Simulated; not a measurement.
## Two runs on SiC

System: SiC (Cm, 2 atoms in the cell).
Method of the first run: DFT r2SCAN, scalar-relativistic, plane waves, PAW, no spin polarisation.

The structure derives from an entry of the Crystallography Open Database. Text and figures count atoms from 1; the logs count them from 0 in places.

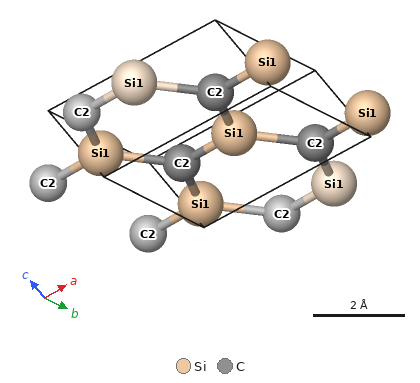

Fig. 1: The input geometry (ball-and-stick view of the cell 2 times as large as that of the calculation, set on its symmetry axes, seen at an oblique angle; neighbours outside the cell are drawn fainter; atoms are numbered from 1 in the order of the input). An atom can appear more than once, as a periodic image.

### Input, the first run
```yaml
crystal:
  lattice:
    - [0.0, 2.174, 2.174]
    - [2.174, 0.0, 2.174]
    - [2.174, 2.174, 0.0]
  atoms:
    - { symbol: Si, position: [0.0689972401, 0.0689972401, -0.2641509056] }
    - { symbol: C, position: [0.75, 0.75, 0.75] }
basis:
  ecutwfc: 500
kpoints:
  mp_grid: { grid: [12, 12, 12] }
hamiltonian:
  xc: r2scan
scf:
  occupations: { method: gaussian, width: 0.05 }
output:
  forces: true
  stress: true
  eigenvalues: true
```

Command:
```bash
dft run input.yaml --threads 1 --pin off --max-ram 2560MiB --backend cpu --events-out ev --progress --plain --runs-dir out
```

Hardware: 1 thread of Intel Xeon @ 2.70GHz, 189 GiB of memory available, shared host.

### Output, shortened to warnings, some set-up lines, iterations and results (the first run)
```
Basis set: ecut = 500 eV, 531 PW (Γ), exchange–correlation on 96×96×96 points (64 copies of the dense FFT grid, shifted against one another)
Symmetry: 2 space group operations
k-points: 476 of 1728 (time reversal used)
Initial density: superposition of atomic densities (neutral atoms: chi_scale 0, normalization atom), corrected by the library's trained network
[...]
SCF iter   1: F=—  HF=-889.584557 eV  |F-HF|=—  |Δ(HF+E_count)|=         —  Δρ=8.27e-3  dr2=1.46e-2  dr2_τ=2.25e-1  ethr=1.77e-3  ⟨swp⟩=6.1  Hψ=32803  notcnv=0
SCF iter   2: F=—  HF=-889.621577 eV  |F-HF|=—  |Δ(HF+E_count)|=   3.70e-2  Δρ=4.70e-3  dr2=2.16e-3  dr2_τ=1.80e-4  ethr=1.82e-4  ⟨swp⟩=2.0  Hψ=11442  notcnv=0  defer=1
SCF iter   3: F=—  HF=-889.622237 eV  |F-HF|=—  |Δ(HF+E_count)|=   6.59e-4  Δρ=1.31e-3  dr2=2.21e-4  dr2_τ=3.34e-5  ethr=2.70e-5  ⟨swp⟩=1.0  Hψ=3843  notcnv=0  defer=1
SCF iter   4: F=—  HF=-889.622305 eV  |F-HF|=—  |Δ(HF+E_count)|=   6.82e-5  Δρ=1.80e-4  dr2=6.73e-6  dr2_τ=3.45e-7  ethr=2.77e-6  ⟨swp⟩=2.6  Hψ=5780  notcnv=0  defer=1
SCF iter   5: F=—  HF=-889.622305 eV  |F-HF|=—  |Δ(HF+E_count)|=   2.02e-7  Δρ=5.24e-5  dr2=5.24e-7  dr2_τ=2.43e-8  ethr=8.41e-8  ⟨swp⟩=2.4  Hψ=5488  notcnv=0  defer=1
SCF iter   6: F=-889.622305 eV  HF=-889.622305 eV  |F-HF|=6.37e-9  |Δ(HF+E_count)|=   1.98e-7  Δρ=1.11e-5  dr2=2.24e-8  dr2_τ=1.59e-10  ethr=1.25e-9  ⟨swp⟩=6.0  Hψ=20096  …
SCF 1 converged in 6 iterations: F = -889.622305 eV  dr2 = 2.24e-8
SCF converged after 6 iterations
Free energy (F): -889.622305 eV
Harris-Foulkes:  -889.622305 eV  (|F-HF|=6.37e-9)
Internal energy: -889.622083 eV  (E = F + TS)
E sigma→0 (E₀):  -889.622194 eV
Entropy (-TS):   -0.000222 eV (-0.111 meV/atom)
Fermi energy:    11.034365 eV
--- Per-component energies (eV) ---
  E_band       = 26.230989
  E_kinetic    = 137.613001
  E_local      = -106.139779  (includes V_loc(G=0)·N_el)
  E_nonlocal   = 51.789665
  E_hartree    = 32.813159
  E_xc         = -101.604947
  E_vxc        = -119.107767  (∫ρ·V_xc dr)
  E_paw        = -620.416914  (= ΣΔE_a)
  E_vpaw       = -9.242671  (= ΣTr[D̂ρ^β])
  E_aug_tail   = 0.000008  (compensation charges beyond the density's cutoff)
  E_vtau       = 5.693527  (kinetic-family band-sum trace: ∫τ·v_τ [+ j·A + Jᵃ·Aᵃ] dr)
  E_ewald      = -283.575070
  E_core_change = -0.101207  (= ΣΔE_core)
  E_smearing   = -0.000222  (= −TS)
  E_closure    = 0.000000  (closes the sum)
  Σ components = -889.622305   (vs F -889.622305, Δ=0.00e0)
--- Forces (eV/Å), atoms counted from 1 ---
  atom   1  Si     2.59116030     2.59116030     2.11313513
  atom   2  C     -2.59115917    -2.59115917    -2.11318085
  max |Σ_I F_I| component: 4.57e-5 eV/Å
--- Stress (GPa, compression-positive) ---
       10.784941      11.473806       3.152150
       11.473806      10.784941       3.152150
        3.152148       3.152148      33.627475
  P = ⅓ Tr σ = 18.3991 GPa (183.991 kbar)
```

The second run used a changed input.

### The two runs side by side

| quantity | the first run | the second run |
| --- | --- | --- |
| outcome | converged | converged |
| free energy per atom (eV) | −444.8112 | −445.1632 |
| gap on the mesh (eV) | 0.00 | 0.00 |
| pressure (GPa) | 18.40 | 12.83 |
| largest force (eV/Å) | 4.230 | 3.580 |
| SCF iterations | 6 | 6 |
| irreducible k-points | 476 | 476 |
| plane waves at Γ | 531 | 531 |
| wall time (shared host) | 13 s | 13 s |

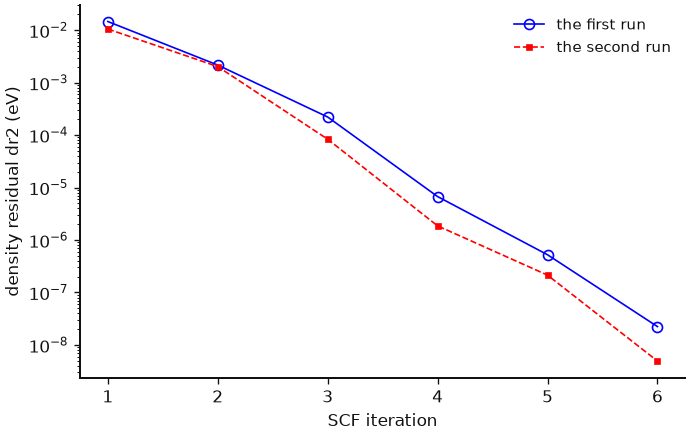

Fig. 2: Convergence of the two runs: density residual dr2 against the SCF iteration. The first run takes 6 iterations in all, and the second run takes 6.

Which change of the input explains these differences?

The change (lines with − go, lines with + come):
```diff
-    - { symbol: Si, position: [0.0689972401, 0.0689972401, -0.2641509056] }
+    - { symbol: Si, position: [0.0689972401, 0.0689972401, -0.1665740728] }
```

With the same functional and potentials, the second run lies 352.0 meV per atom lower. The pressure goes from 18.40 to 12.83 GPa. The largest force goes from 4.230 to 3.580 eV/Å. The number of SCF iterations is the same.

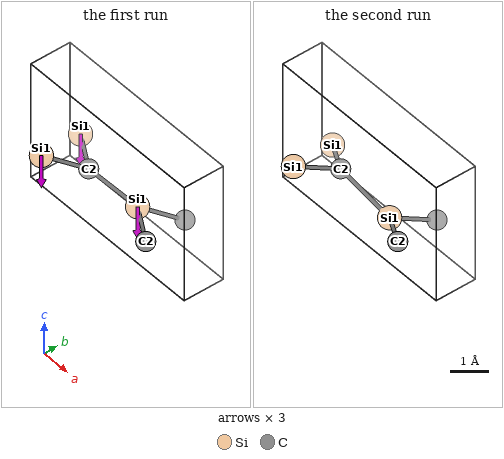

Fig. 3: The two input geometries at one scale (ball-and-stick view of the cell 2 times as large as that of the calculation, set on its symmetry axes, seen slightly off an axis). The pink arrows on the first give the shifts of the atoms relative to the cell, magnified 3 times. The largest move is that of Si1, 0.30 Å. C stays in place. The lattice vectors keep their values. Among the contacts that change: Si1–C2 1.674 → 1.859 Å.

### Output, shortened to warnings, some set-up lines, iterations and results (the second run)
```
Basis set: ecut = 500 eV, 531 PW (Γ), exchange–correlation on 96×96×96 points (64 copies of the dense FFT grid, shifted against one another)
Symmetry: 2 space group operations
k-points: 476 of 1728 (time reversal used)
Initial density: superposition of atomic densities (neutral atoms: chi_scale 0, normalization atom), corrected by the library's trained network
[...]
SCF iter   1: F=—  HF=-890.285887 eV  |F-HF|=—  |Δ(HF+E_count)|=         —  Δρ=7.32e-3  dr2=1.05e-2  dr2_τ=2.21e-1  ethr=1.77e-3  ⟨swp⟩=6.1  Hψ=32541  notcnv=0
SCF iter   2: F=—  HF=-890.326063 eV  |F-HF|=—  |Δ(HF+E_count)|=   4.02e-2  Δρ=4.47e-3  dr2=2.02e-3  dr2_τ=1.11e-4  ethr=1.31e-4  ⟨swp⟩=2.0  Hψ=11433  notcnv=0
SCF iter   3: F=—  HF=-890.326311 eV  |F-HF|=—  |Δ(HF+E_count)|=   2.48e-4  Δρ=8.26e-4  dr2=8.34e-5  dr2_τ=2.43e-5  ethr=2.53e-5  ⟨swp⟩=1.0  Hψ=3819  notcnv=0
SCF iter   4: F=—  HF=-890.326324 eV  |F-HF|=—  |Δ(HF+E_count)|=   1.28e-5  Δρ=9.90e-5  dr2=1.86e-6  dr2_τ=7.59e-8  ethr=1.04e-6  ⟨swp⟩=2.0  Hψ=5713  notcnv=0
SCF iter   5: F=—  HF=-890.326324 eV  |F-HF|=—  |Δ(HF+E_count)|=   1.05e-7  Δρ=3.28e-5  dr2=2.14e-7  dr2_τ=9.78e-9  ethr=2.33e-8  ⟨swp⟩=2.1  Hψ=5471  notcnv=0
SCF iter   6: F=-890.326324 eV  HF=-890.326324 eV  |F-HF|=3.64e-9  |Δ(HF+E_count)|=   4.33e-8  Δρ=6.01e-6  dr2=4.94e-9  dr2_τ=1.27e-10  ethr=1.25e-9  ⟨swp⟩=5.1  Hψ=19283  …
SCF 1 converged in 6 iterations: F = -890.326324 eV  dr2 = 4.94e-9
SCF converged after 6 iterations
Free energy (F): -890.326324 eV
Harris-Foulkes:  -890.326324 eV  (|F-HF|=3.64e-9)
Internal energy: -890.326222 eV  (E = F + TS)
E sigma→0 (E₀):  -890.326273 eV
Entropy (-TS):   -0.000102 eV (-0.051 meV/atom)
Fermi energy:    10.988078 eV
--- Per-component energies (eV) ---
  E_band       = 25.872972
  E_kinetic    = 137.535630
  E_local      = -106.519192  (includes V_loc(G=0)·N_el)
  E_nonlocal   = 51.301919
  E_hartree    = 33.158748
  E_xc         = -101.668207
  E_vxc        = -119.124228  (∫ρ·V_xc dr)
  E_paw        = -620.432247  (= ΣΔE_a)
  E_vpaw       = -9.279993  (= ΣTr[D̂ρ^β])
  E_aug_tail   = 0.000009  (compensation charges beyond the density's cutoff)
  E_vtau       = 5.641880  (kinetic-family band-sum trace: ∫τ·v_τ [+ j·A + Jᵃ·Aᵃ] dr)
  E_ewald      = -283.601675
  E_core_change = -0.101207  (= ΣΔE_core)
  E_smearing   = -0.000102  (= −TS)
  E_closure    = -0.000000  (closes the sum)
  Σ components = -890.326324   (vs F -890.326324, Δ=0.00e0)
--- Forces (eV/Å), atoms counted from 1 ---
  atom   1  Si     0.86283385     0.86283385    -3.36564579
  atom   2  C     -0.86283805    -0.86283805     3.36565474
  max |Σ_I F_I| component: 8.95e-6 eV/Å
--- Stress (GPa, compression-positive) ---
       15.862939      -8.647116      -0.702806
       -8.647116      15.862939      -0.702806
       -0.702798      -0.702798       6.752990
  P = ⅓ Tr σ = 12.8263 GPa (128.263 kbar)
```
